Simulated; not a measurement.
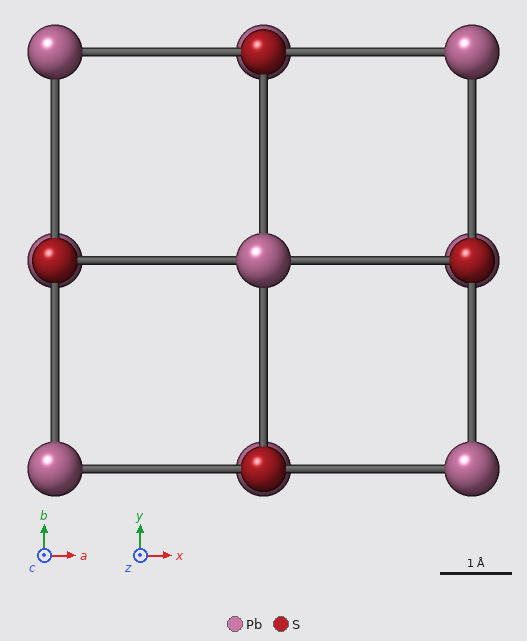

A crystal of PbS (Fm-3m): the cell is strained equally along x and y, with the atoms kept at their fractional coordinates. x, y and z are the Cartesian axes of the input. The picture shows the reference cell. A ball-and-stick model of the conventional cell (4 times the calculation's cell), seen along the c axis. Lengths and directions refer to the drawn axes.

Level of theory: DFT r2SCAN, scalar-relativistic, plane waves, PAW. Set-up: plane-wave cutoff 500 eV; k-point mesh 8 × 8 × 8; occupations gaussian; smearing width 0.05 eV; no spin polarisation. Energies (free energies at the smearing named) are counted from the cell as listed in its source, which wasn't relaxed.

Input
```yaml
crystal:
  lattice:
    - [0.0, 2.965, 2.965]
    - [2.965, 0.0, 2.965]
    - [2.965, 2.965, 0.0]
  atoms:
    - { symbol: Pb, position: [0.0, 0.0, 0.0] }
    - { symbol: S, position: [0.5, 0.5, 0.5] }
basis:
  ecutwfc: 500
kpoints:
  mp_grid: { grid: [8, 8, 8] }
hamiltonian:
  xc: r2scan
scf:
  occupations: { method: gaussian, width: 0.05 }
output:
  forces: true
  stress: true
  eigenvalues: true
```

Q: Predict the energy profile (the strain: −0.040, −0.030, −0.020, −0.010, 0.000, 0.010, 0.020, 0.030, 0.035, 0.040).

A:
| strain | E − E(ref) (meV/atom) |
| --- | --- |
| −0.040 | 69.3 |
| −0.030 | 41.2 |
| −0.020 | 20.8 |
| −0.010 | 7.3 |
| 0.000 | 0.0 |
| 0.010 | −1.7 |
| 0.020 | 1.5 |
| 0.030 | 9.1 |
| 0.035 | 14.5 |
| 0.040 | 20.7 |

The lowest computed point lies at the strain 0.01 (−1.7 meV/atom). The unrelaxed reference is under a pressure of 1.4 GPa, which tilts the curve. The distortion takes the space group from Fm-3m to I4/mmm. At the strain −0.04 the cell of the drawing goes a 5.930 → 5.693 Å, b 5.930 → 5.693 Å.

Run times: 10 of the runs behind this (r2SCAN single point; inputs of 2 atoms) needed 5.2 to 13 s of wall time each (median 12 s), on one thread of Arm Neoverse V1 (where recorded). Some hosts were shared with other jobs. The program was a development build.
